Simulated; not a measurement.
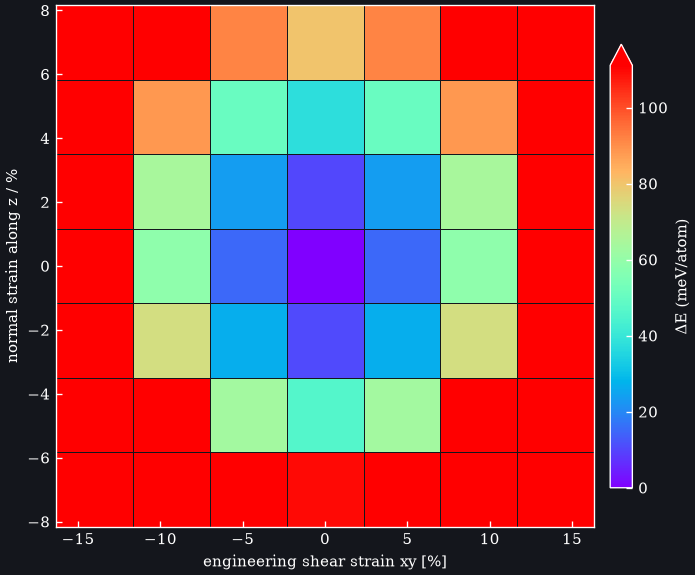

Energy landscape of Ta2N (P-3m1, No. 164; 3 atoms in the cell). 
- The energy is mapped over two homogeneous strains (x along [1 0 0], y along [1 2 0], z along [0 0 1] of the conventional cell).
- Coordinates scanned: (1) engineering shear strain xy; (2) normal strain along z.
- Nothing is relaxed (fractional coordinates fixed).
- Grid: 7 × 7 points; 28 points were computed and 21 follow by symmetry.
- Points are written as (first, second).
- All energies are given in meV/atom relative to the lowest grid point.
- All numbers below come from DFT LDA, scalar-relativistic, plane waves, PAW. Settings: cutoff 520 eV, k-mesh 15×15×8 in the order of the run's cell vectors, gaussian smearing 0.15 eV, no spin polarisation.

In the figure: one coloured cell a grid point, one colour for all values above the top of the scale. 

> Where are the wells?

The lowest grid point is at (0.0 %, 0.00 %). No other kind of well shows on this grid. The highest grid point, (−14.0 %, −7.00 %), lies 269 meV/atom above the lowest. Round the minimum the two coordinates are nearly uncoupled.

Grid values (meV/atom):

```
normal strain along z ↓, engineering shear strain xy →  −14.0  −9.3  −4.7  0.0  4.7  9.3  14.0
                                                  7.00    187   127    92   80   92  127   187
                                                  4.67    151    88    50   38   50   88   151
                                                  2.33    132    64    24   10   24   64   132
                                                  0.00    131    59    15    0   15   59   131
                                                 −2.33    151    74    27   11   27   74   151
                                                 −4.67    196   113    63   46   63  113   196
                                                 −7.00    269   181   127  110  127  181   269
```

The whole map (28 points run) took 17 min on 2 threads of Arm Neoverse N1, on a shared host.

PAW datasets: the set soft_1.
